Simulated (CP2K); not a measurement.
**Energy of HfTc along an even scaling of the cell**

System: HfTc (Pm-3m, 2 atoms in the cell).
Method: Kohn-Sham DFT of a periodic cell, PBE, GTH-PBE with UZH-TZVP basis, no spin polarisation (CP2K 2026.2).

The 6 runs differ only in the geometry, by an even scaling of the cell at fixed fractional positions. The structure derives from an entry of the Crystallography Open Database.

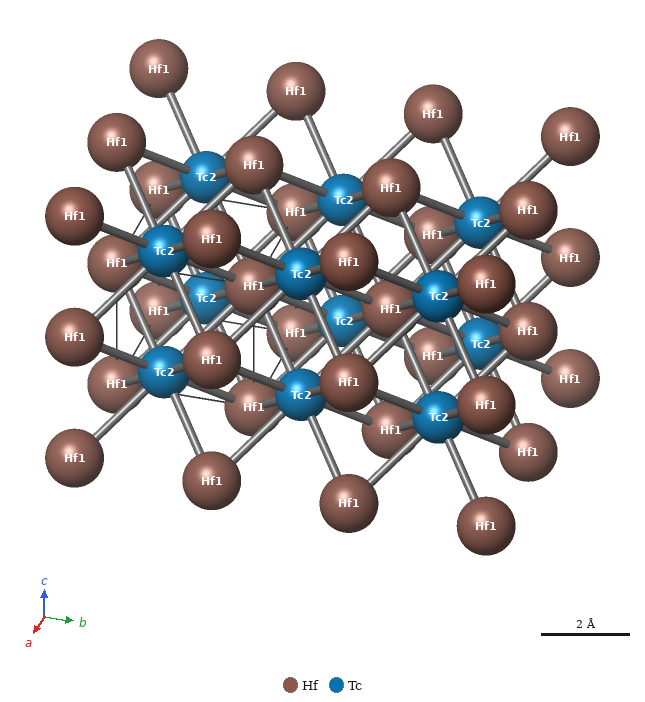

Figure 1. The structure of run 4 (ball-and-stick view of the cell of the calculation, repeated 2 × 3 × 2, seen at an oblique angle; atoms are numbered from 1 in the order of the input).

## Input of run 4
```
&GLOBAL
  PROJECT hftc_eos
  RUN_TYPE ENERGY_FORCE
  PRINT_LEVEL LOW
&END GLOBAL
&FORCE_EVAL
  METHOD QS
  STRESS_TENSOR ANALYTICAL
  &DFT
    BASIS_SET_FILE_NAME BASIS_MOLOPT_UZH
    POTENTIAL_FILE_NAME POTENTIAL_UZH
    WFN_RESTART_FILE_NAME previous-RESTART.kp
    &MGRID
      CUTOFF 450
      REL_CUTOFF 60
      NGRIDS 4
    &END MGRID
    &QS
      METHOD GPW
      EPS_DEFAULT 1.0E-10
    &END QS
    &KPOINTS
      SCHEME MONKHORST-PACK 8 8 8
      GAMMA_CENTERED T
      SYMMETRY T
      SYMMETRY_BACKEND SPGLIB
    &END KPOINTS
    &SCF
      SCF_GUESS RESTART
      EPS_SCF 1.0E-6
      MAX_SCF 100
      ADDED_MOS 16
      CHOLESKY OFF
      EPS_EIGVAL 1.0E-7
      &DIAGONALIZATION ON
        ALGORITHM STANDARD
      &END DIAGONALIZATION
      &MIXING ON
        METHOD BROYDEN_MIXING
        ALPHA 0.4
        BETA 1.5
        NBUFFER 8
      &END MIXING
      &SMEAR ON
        METHOD FERMI_DIRAC
        ELECTRONIC_TEMPERATURE [K] 580.226
      &END SMEAR
    &END SCF
    &XC
      &XC_FUNCTIONAL
        &GGA_X_PBE
        &END GGA_X_PBE
        &GGA_C_PBE
        &END GGA_C_PBE
      &END XC_FUNCTIONAL
    &END XC
    &PRINT
      &KPOINTS ON
      &END KPOINTS
      &MULLIKEN ON
      &END MULLIKEN
      &MO ON
        ENERGIES T
        OCCUPATION_NUMBERS T
        &EACH
          QS_SCF 0
        &END EACH
        ADD_LAST NUMERIC
      &END MO
    &END PRINT
  &END DFT
  &SUBSYS
    &CELL
      ABC 3.2916562603 3.2916562603 3.2916562603
      ALPHA_BETA_GAMMA 90.0000000000 90.0000000000 90.0000000000
      PERIODIC XYZ
    &END CELL
    &COORD
      Hf  0.0000000000 0.0000000000 0.0000000000
      Tc  1.6458281301 1.6458281301 1.6458281301
    &END COORD
    &KIND Hf
      BASIS_SET TZVP-MOLOPT-PBE-GTH-q12
      POTENTIAL GTH-PBE-q12
    &END KIND
    &KIND Tc
      BASIS_SET TZVP-MOLOPT-PBE-GTH-q15
      POTENTIAL GTH-PBE-q15
    &END KIND
    &PRINT
      &ATOMIC_COORDINATES ON
      &END ATOMIC_COORDINATES
      &CELL ON
      &END CELL
    &END PRINT
  &END SUBSYS
  &PRINT
    &FORCES ON
    &END FORCES
    &STRESS_TENSOR ON
    &END STRESS_TENSOR
  &END PRINT
&END FORCE_EVAL
```

Command:
```bash
OMP_NUM_THREADS=1 cp2k.psmp -i hftc_eos.inp -o hftc_eos.out
```

Lattice vectors (Å) and fractional positions of run 4:
```
   3.291656    0.000000    0.000000
   0.000000    3.291656    0.000000
   0.000000    0.000000    3.291656
Hf  0.000000  0.000000  0.000000
Tc  0.500000  0.500000  0.500000
```

Run 2 differs from it as follows:
```diff
-      ABC 3.2916562603 3.2916562603 3.2916562603
+      ABC 3.2258053932 3.2258053932 3.2258053932
-      Tc  1.6458281301 1.6458281301 1.6458281301
+      Tc  1.6129026966 1.6129026966 1.6129026966
```

## Results, with one run withheld

| run | volume per atom (Å³) | free energy per atom, from the lowest run given (meV) | pressure (GPa) |
| --- | --- | --- | --- |
| 1 | 16.434 | 32.53 | 12.04 |
| 2 | 16.784 | ? | ? |
| 3 | 17.133 | 0.00 | 3.18 |
| 4 | 17.833 | 2.34 | −4.01 |
| 5 | 18.182 | 14.53 | −7.11 |
| 6 | 18.532 | 33.18 | −9.93 |

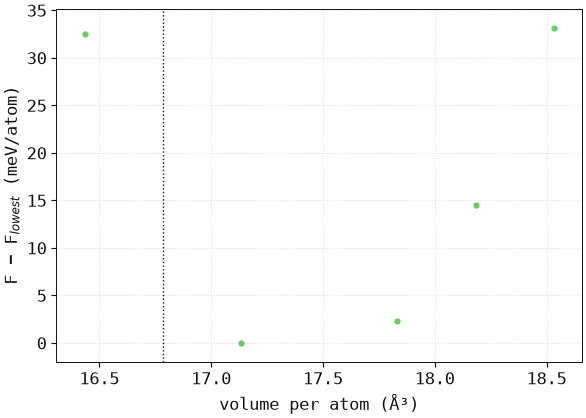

Figure 2. Free energy per atom of the runs given; the dotted line marks run 2.

Fit the runs given and predict run 2.

A cubic polynomial in V^(−2/3) (the Birch–Murnaghan form), fitted to the 5 runs given, misses them by under 0.01 meV per atom. With x = V^(−2/3) − 0.14782 Å⁻², it reads F = −1.9464 − 1934 x + 1.0076e+06 x² + 89595 x³ (meV per atom). At run 2 it gives 11.43 meV per atom, and the run itself gives 11.43. The slope of the fit gives a pressure −dF/dV of 7.38 GPa there, and the run prints 7.37 GPa. The fit has its minimum at 17.425 Å³ per atom, where V d²F/dV² gives 182 GPa: the bulk modulus at this level, since symmetry fixes the shape and the positions.

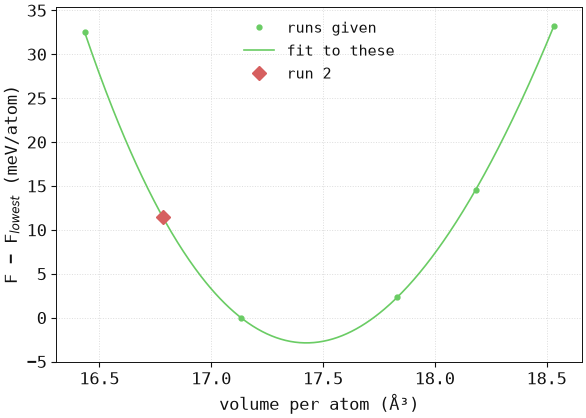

Figure 3. The fit and the withheld run.

## Some lines of the output (run 2)
```
[...]
 CELL| Volume [angstrom^3]:                                            33.567152
 CELL_REF| Volume [angstrom^3]:                                        33.567152
                        Smear method:                                FERMI_DIRAC
  Step     Update method      Time    Convergence         Total energy    Change
  Fermi energy:                                                 0.52150399995952
  Total energy:                                              -129.48548339917605
  Total energy (extrapolated to T->0):                       -129.48518013875130
 MO| E(Fermi):            0.521504 a.u.         14.190846 eV
```

Notes: Spin–orbit coupling is left out, which matters for Hf.

Cost: 6 timed runs behind this (PBE single point; inputs of 2 atoms) needed 81 s to 2.9 min of wall time each (median 1.7 min), on one thread of Intel Xeon at 2.7 GHz. The hosts were shared with other jobs.
